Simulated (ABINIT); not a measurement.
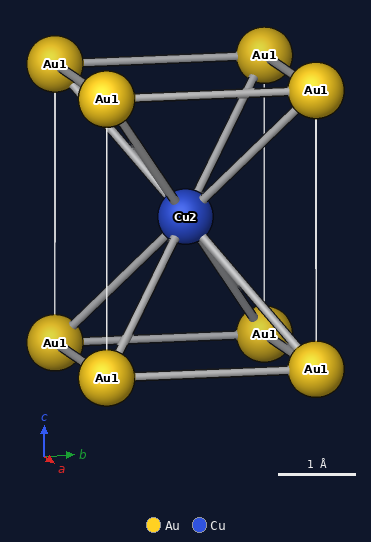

*The input geometry (ball-and-stick view of the cell of the calculation, seen slightly off an axis; atoms are numbered from 1 in the order of the input). An atom can appear more than once, as a periodic image.*

# CuAu: geometry relaxation (part 1 of 4)

CuAu (P4/mmm, 2 atoms in the cell), computed with Kohn-Sham DFT of a periodic cell, LDA, JTH PAW LDA v2.0, no spin polarisation (ABINIT 10.8.3).

The structure derives from an entry of the Crystallography Open Database.

**Output**
```
.Version 10.8.3 of ABINIT
 Symmetries : space group P4/m m m (#123); Bravais tP (primitive tetrag.)
================================================================================
 Values of the parameters that define the memory need of the present run
     intxc =       0    ionmov =       2      iscf =      17    lmnmax =      18
     lnmax =       6     mgfft =      36  mpssoang =       3    mqgrid =    3001
     natom =       2  nloc_mem =       2    nspden =       1   nspinor =       1
    nsppol =       1      nsym =      16    n1xccc =       1    ntypat =       2
    occopt =       3   xclevel =       1
       mpw =        1591          nfft =       32400          nkpt =          60
 PAW method is used; the additional fine FFT grid is defined by:
   mgfftf=        48    nfftf =     62208
================================================================================
================================================================================

--------------------------------------------------------------------------------
------------- Echo of variables that govern the present computation ------------
--------------------------------------------------------------------------------
 -outvars: echo values of preprocessed input variables --------
            acell      1.8897261259E+00  1.8897261259E+00  1.8897261259E+00 Bohr
              amu      1.96966540E+02  6.35460000E+01
          chkprim           0
      chksymtnons           0
          dilatmx      1.08000000E+00
             ecut      2.60000000E+01 Hartree
           ecutsm      5.00000000E-01 Hartree
           enunit           2
           ionmov           2
                       outvar_i_n : Printing only first  50 k-points.
              ixc           7
                       outvar_i_n : Printing only first  50 k-points.
         kptrlatt        9    0    0      0    9    0      0    0    7
          kptrlen      4.78039201E+01
            natom           2
            nband          19
            ngfft          30      30      36
          ngfftdg          36      36      48
             nkpt          60
            nstep         100
             nsym          16
            ntime          60
           ntypat           2
                       prtocc : prtvol=0, do not print more k-points.
           occopt           3
          optcell           2
        pawecutdg      4.80000000E+01 Hartree
          pawovlp     -1.0000000000E+00
           prtden           0
        prtebands           0
           prteig           0
            prtwf           0
            rprim      2.8107494552E+00  0.0000000000E+00  0.0000000000E+00
                       0.0000000000E+00  2.8107494552E+00  0.0000000000E+00
                       0.0000000000E+00  0.0000000000E+00  3.6850000000E+00
          spgroup         123
           tolmxf      1.00000000E-04
           tolsym      1.00000000E-06
           tolvrs      1.00000000E-09
           tsmear      1.83747000E-03 Hartree
            typat      1  2
           useylm           1
                       outvars : Printing only first  50 k-points.
           xangst      0.0000000000E+00  0.0000000000E+00  0.0000000000E+00
                       1.4053747276E+00  1.4053747276E+00  1.8425000000E+00
            xcart      0.0000000000E+00  0.0000000000E+00  0.0000000000E+00
                       2.6557733394E+00  2.6557733394E+00  3.4818203870E+00
             xred      0.0000000000E+00  0.0000000000E+00  0.0000000000E+00
                       5.0000000000E-01  5.0000000000E-01  5.0000000000E-01
            znucl       79.00000   29.00000

================================================================================

 chkinp: Checking input parameters for consistency.

================================================================================
== DATASET  1 ==================================================================

--- !DatasetInfo
iteration_state: {dtset: 1, }
dimensions: {natom: 2, nkpt: 60, mband: 19, nsppol: 1, nspinor: 1, nspden: 1, mpw: 1591, }
cutoff_energies: {ecut:  26.0, pawecutdg:  48.0, }
electrons: {nelect:   3.00000000E+01, charge:   0.00000000E+00, occopt:   3.00000000E+00, tsmear:   1.83747000E-03, }
meta: {optdriver: 0, ionmov: 2, optcell: 2, iscf: 17, paral_kgb: 0, }
...

 Exchange-correlation functional for the present dataset will be:
  LDA: Perdew-Wang 92 LSD fit to Ceperley-Alder data - ixc=7
  J.P.Perdew and Y.Wang, PRB 45, 13244 (1992)

 Real(R)+Recip(G) space primitive vectors, cartesian coordinates (Bohr,Bohr^-1):
 R(1)=  5.3115467  0.0000000  0.0000000  G(1)=  0.1882691  0.0000000  0.0000000
 R(2)=  0.0000000  5.3115467  0.0000000  G(2)=  0.0000000  0.1882691  0.0000000
 R(3)=  0.0000000  0.0000000  6.9636408  G(3)=  0.0000000  0.0000000  0.1436030
 Unit cell volume ucvol=  1.9646191E+02 bohr^3
 Angles (23,13,12)=  9.00000000E+01  9.00000000E+01  9.00000000E+01 degrees

 Coarse grid specifications (used for wave-functions):

 getcut: wavevector=  0.0000  0.0000  0.0000  ngfft=  30  30  36
         ecut(hartree)=     30.326   => boxcut(ratio)=   2.08541

 Fine grid specifications (used for densities):

 getcut: wavevector=  0.0000  0.0000  0.0000  ngfft=  36  36  48
         ecut(hartree)=     55.987   => boxcut(ratio)=   2.01220

--- Pseudopotential description ------------------------------------------------
- pspini: atom type   1  psp file is ./Au.LDA_PW-JTH.xml
 Pseudopotential format is: paw10
 basis_size (lnmax)=  6 (lmn_size= 18), orbitals=   0   0   1   1   2   2
 Spheres core radius: rc_sph= 2.50869560
 Shapefunction is SIN type: shapef(r)=[sin(pi*r/rshp)/(pi*r/rshp)]**2
 Radius for shape functions =  2.26305713
 Compensation charge density is not taken into account in XC energy/potential

- pspini: atom type   2  psp file is ./Cu.LDA_PW-JTH.xml
 Pseudopotential format is: paw10
 basis_size (lnmax)=  6 (lmn_size= 18), orbitals=   0   0   1   1   2   2
 Spheres core radius: rc_sph= 2.00090475
 Shapefunction is SIN type: shapef(r)=[sin(pi*r/rshp)/(pi*r/rshp)]**2
 Radius for shape functions =  1.80603571
 Compensation charge density is not taken into account in XC energy/potential

   2.11086308E+03                                ecore*ucvol(ha*bohr**3)
--------------------------------------------------------------------------------

================================================================================

=== [ionmov= 2] Broyden-Fletcher-Goldfarb-Shanno method (forces)
================================================================================

--- Iteration: ( 1/60) Internal Cycle: (1/1)
--------------------------------------------------------------------------------

---SELF-CONSISTENT-FIELD CONVERGENCE--------------------------------------------

--- !BeginCycle
iteration_state: {dtset: 1, itime: 1, icycle: 1, }
solver: {iscf: 17, nstep: 100, nline: 4, wfoptalg: 10, }
tolerances: {tolvrs: 1.00E-09, }
...

     iter   Etot(hartree)      deltaE(h)  residm     nres2
 ETOT  1  -230.91653347966    -2.309E+02 2.337E+01 2.783E+01
 ETOT  2  -232.50936830280    -1.593E+00 1.075E-01 2.131E+01
 ETOT  3  -232.43244080872     7.693E-02 2.890E-02 4.499E+00
 ETOT  4  -232.44196682770    -9.526E-03 1.047E-02 2.342E+00
 ETOT  5  -232.44543827011    -3.471E-03 3.100E-02 5.226E+00
 ETOT  6  -232.44274710151     2.691E-03 6.864E-03 6.311E+00
 ETOT  7  -232.44901754378    -6.270E-03 7.303E-03 1.773E+01
 ETOT  8  -232.40880542675     4.021E-02 1.290E-02 2.088E+01
 ETOT  9  -232.40666785778     2.138E-03 4.861E-03 2.109E+01
 ETOT 10  -8757.4107583527    -8.525E+03 3.659E+06 2.034E+04
 ETOT 11  -586.84706686297     8.171E+03 1.410E+03 3.775E+04
 ETOT 12  -229.01987982189     3.578E+02 2.298E+01 9.645E+00
 ETOT 13  -232.02969552326    -3.010E+00 4.385E+00 7.614E+00
 ETOT 14  -232.39735104175    -3.677E-01 1.459E+00 6.188E+00
 ETOT 15  -232.42008699049    -2.274E-02 3.259E-01 5.965E-01
 ETOT 16  -232.43331151894    -1.322E-02 1.529E-01 3.724E-01
 ETOT 17  -232.43415853869    -8.470E-04 3.627E-02 3.795E-01
 ETOT 18  -232.43330091648     8.576E-04 2.408E-02 3.744E-02
 ETOT 19  -232.43337176355    -7.085E-05 1.469E-02 3.841E-01
 ETOT 20  -232.43382359659    -4.518E-04 6.328E-03 1.527E-01
 ETOT 21  -232.43401059211    -1.870E-04 6.977E-03 2.227E-01
 ETOT 22  -232.43382991310     1.807E-04 5.944E-03 1.615E-01
 ETOT 23  -232.43370876894     1.211E-04 8.909E-03 1.221E-01
 ETOT 24  -232.43340521925     3.035E-04 4.863E-03 2.907E-03
 ETOT 25  -232.43349036189    -8.514E-05 4.469E-03 6.854E-03
 ETOT 26  -232.43348084491     9.517E-06 1.537E-03 9.026E-04
 ETOT 27  -232.43348680167    -5.957E-06 1.863E-03 3.156E-03
 ETOT 28  -232.43348427052     2.531E-06 1.766E-03 1.180E-03
 ETOT 29  -232.43348724866    -2.978E-06 2.184E-03 2.505E-03
 ETOT 30  -232.43348297971     4.269E-06 1.505E-03 3.319E-04
 ETOT 31  -232.43348308109    -1.014E-07 1.776E-03 1.234E-04
 ETOT 32  -232.43348317078    -8.969E-08 9.108E-04 7.598E-05
 ETOT 33  -232.43348326538    -9.460E-08 1.057E-03 1.174E-04
 ETOT 34  -232.43348327438    -8.995E-09 4.443E-04 1.274E-04
 ETOT 35  -232.43348313790     1.365E-07 5.170E-04 5.815E-05
 ETOT 36  -232.43348308122     5.668E-08 1.943E-04 3.737E-06
 ETOT 37  -232.43348316632    -8.509E-08 2.277E-04 2.425E-05
 ETOT 38  -232.43348310456     6.176E-08 8.128E-05 4.864E-06
 ETOT 39  -232.43348319044    -8.588E-08 9.562E-05 3.124E-05
 ETOT 40  -232.43348320015    -9.712E-09 5.163E-05 3.740E-05
 ETOT 41  -232.43348309248     1.077E-07 3.984E-05 1.331E-06
 ETOT 42  -232.43348310914    -1.666E-08 3.630E-05 3.410E-06
 ETOT 43  -232.43348311294    -3.798E-09 2.485E-05 3.918E-06
 ETOT 44  -232.43348310738     5.557E-09 2.545E-05 1.124E-06
 ETOT 45  -232.43348310535     2.029E-09 1.740E-05 3.655E-08
 ETOT 46  -232.43348310787    -2.519E-09 2.040E-05 4.509E-07
 ETOT 47  -232.43348310773     1.400E-10 1.264E-05 3.802E-07
 ETOT 48  -232.43348310851    -7.775E-10 2.050E-05 7.011E-07
 ETOT 49  -232.43348310800     5.057E-10 1.268E-05 4.475E-07
 ETOT 50  -232.43348310726     7.475E-10 2.058E-05 7.457E-08
 ETOT 51  -232.43348310726    -4.889E-12 1.268E-05 6.649E-10

 At SCF step   51       nres2   =  6.65E-10 < tolvrs=  1.00E-09 =>converged.

 Cartesian components of stress tensor (hartree/bohr^3)
  sigma(1 1)=  3.00681927E-04  sigma(3 2)=  0.00000000E+00
  sigma(2 2)=  3.00681927E-04  sigma(3 1)=  0.00000000E+00
  sigma(3 3)=  3.11675010E-04  sigma(2 1)=  0.00000000E+00

--- !ResultsGS
iteration_state: {dtset: 1, itime: 1, icycle: 1, }
comment   : Summary of ground state results
lattice_vectors:
- [  5.3115467,   0.0000000,   0.0000000, ]
- [  0.0000000,   5.3115467,   0.0000000, ]
- [  0.0000000,   0.0000000,   6.9636408, ]
lattice_lengths: [   5.31155,    5.31155,    6.96364, ]
lattice_angles: [ 90.000,  90.000,  90.000, ] # degrees, (23, 13, 12)
lattice_volume:   1.9646191E+02
convergence: {deltae: -4.889E-12, res2:  6.649E-10, residm:  1.268E-05, diffor: null, }
etotal    :  -2.32433483E+02
entropy   :   0.00000000E+00
fermie    :   2.70256262E-01
cartesian_stress_tensor: # hartree/bohr^3
- [  3.00681927E-04,   0.00000000E+00,   0.00000000E+00, ]
- [  0.00000000E+00,   3.00681927E-04,   0.00000000E+00, ]
- [  0.00000000E+00,   0.00000000E+00,   3.11675010E-04, ]
pressure_GPa:  -8.9542E+00
xred      :
- [  0.0000E+00,   0.0000E+00,   0.0000E+00, Au]
- [  5.0000E-01,   5.0000E-01,   5.0000E-01, Cu]
cartesian_forces: # hartree/bohr
- [ -0.00000000E+00,  -0.00000000E+00,  -0.00000000E+00, ]
- [ -0.00000000E+00,  -0.00000000E+00,  -0.00000000E+00, ]
force_length_stats: {min:   0.00000000E+00, max:   0.00000000E+00, mean:   0.00000000E+00, }
...

 Integrated electronic density in atomic spheres:
 ------------------------------------------------
 Atom  Sphere_radius  Integrated_density
    1        2.50870          9.54434452
    2        2.00090         17.34037567

---OUTPUT-----------------------------------------------------------------------

 Cartesian coordinates (xcart) [bohr]
  0.00000000000000E+00  0.00000000000000E+00  0.00000000000000E+00
  2.65577333943625E+00  2.65577333943625E+00  3.48182038698509E+00
 Reduced coordinates (xred)
  0.00000000000000E+00  0.00000000000000E+00  0.00000000000000E+00
  5.00000000000000E-01  5.00000000000000E-01  5.00000000000000E-01
 Cartesian forces (fcart) [Ha/bohr]; max,rms= 0.00000E+00 0.00000E+00 (free atoms)
 -0.00000000000000E+00 -0.00000000000000E+00 -0.00000000000000E+00
 -0.00000000000000E+00 -0.00000000000000E+00 -0.00000000000000E+00
 Gradient of E wrt nuclear positions in reduced coordinates (gred)
  0.00000000000000E+00  0.00000000000000E+00  0.00000000000000E+00
  0.00000000000000E+00  0.00000000000000E+00  0.00000000000000E+00
 Scale of Primitive Cell (acell) [bohr]
  1.88972612590778E+00  1.88972612590778E+00  1.88972612590778E+00
 Real space primitive translations (rprimd) [bohr]
  5.31154667887251E+00  0.00000000000000E+00  0.00000000000000E+00
  0.00000000000000E+00  5.31154667887251E+00  0.00000000000000E+00
  0.00000000000000E+00  0.00000000000000E+00  6.96364077397018E+00
 Unitary Cell Volume (ucvol) [Bohr^3]=  1.96461911166036E+02
 Angles (23,13,12)= [degrees]
  9.00000000000000E+01  9.00000000000000E+01  9.00000000000000E+01
 Lengths [Bohr]
  5.31154667887251E+00  5.31154667887251E+00  6.96364077397018E+00
 Stress tensor in cartesian coordinates (strten) [Ha/bohr^3]
  3.00681926854354E-04  0.00000000000000E+00  0.00000000000000E+00
  0.00000000000000E+00  3.00681926854354E-04  0.00000000000000E+00
  0.00000000000000E+00  0.00000000000000E+00  3.11675009836809E-04
 Total energy (etotal) [Ha]= -2.32433483107262E+02

--- Iteration: ( 2/60) Internal Cycle: (1/1)
--------------------------------------------------------------------------------

---SELF-CONSISTENT-FIELD CONVERGENCE--------------------------------------------

--- !BeginCycle
iteration_state: {dtset: 1, itime: 2, icycle: 1, }
solver: {iscf: 17, nstep: 100, nline: 4, wfoptalg: 10, }
tolerances: {tolvrs: 1.00E-09, }
...
```

Cost: the LDA cell relaxation behind this (2 atoms in its input) took 11 min (wall time) on one thread of Arm Neoverse V2. Launch command: `abinit run.abi > log 2>&1`. The host was shared with other jobs, which can slow a run.
